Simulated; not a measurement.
Consider SiO₂.

The calculation's input:

```
crystal:
  lattice:
    - [0.0, 2.28990217, 2.28990217]
    - [2.28990217, 0.0, 2.28990217]
    - [2.28990217, 2.28990217, 0.0]
  atoms:
    - { symbol: Si, position: [0.0, 0.0, 0.0] }
    - { symbol: O, position: [0.25, 0.25, 0.25] }
    - { symbol: O, position: [0.75, 0.75, 0.75] }
basis:
  ecutwfc: 420
kpoints:
  mp_grid: { grid: [10, 10, 10] }
hamiltonian:
  xc: pbe
scf:
  occupations: { method: gaussian, width: 0.02 }
output:
  forces: true
  stress: true
  eigenvalues: true
  write_density: true
  write_potential: true
  elf: true
  volumetric_format: npy
relax:
  adjacent_minimum: "off"
  f_tol: 0.01
  max_steps: 60
  cell: { stress_tol: 0.1 }
```

Run with:

```sh
dft run input.yaml --threads 1 --pin off --max-ram 2560MiB --backend cpu --events-out ev --progress --plain --runs-dir out
```

Below, planes, directions and counts refer to the conventional cell (a = 4.58 Å, b = 4.58 Å, c = 4.58 Å, α = 90.00°, β = 90.00°, γ = 90.00°).

The fields are those of the relaxed geometry.

Space group Fm-3m; a cell that goes back to a database of computed crystals (as listed there, or changed since), not necessarily the ambient phase.

All numbers below come from DFT PBE, scalar-relativistic, plane waves, PAW.

**What will maps of the valence pseudo-density and electron localisation function show?**

Si–O (1.98 Å): ρ at the midpoint is about 0.62 e/Å³; the ELF peaks at about 0.85 between the atoms.

**Does the calculation give a band gap?**

It is gapped, with a Kohn–Sham gap of 1.8 eV on the k-point mesh (the band edges may lie off the mesh, which would make the gap smaller).

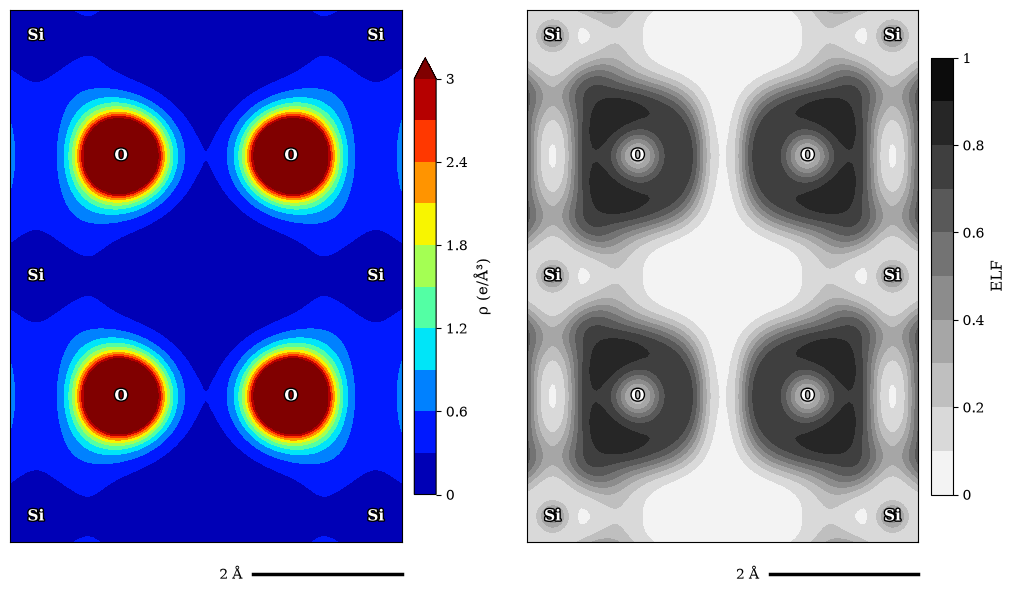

Computed valence pseudo-density and electron localisation function on the (110) plane of the conventional cell, in this order. 

In a PAW calculation such maps are meaningful between the atoms, not at the nuclei.

A run of the PBE cell relaxation behind this (3 atoms in its input) took 1.9 s of wall time on one thread of Intel Xeon 6975P-C (Granite Rapids), with a peak memory of 0.33 GiB. The host was shared with other jobs. The program was a development build.
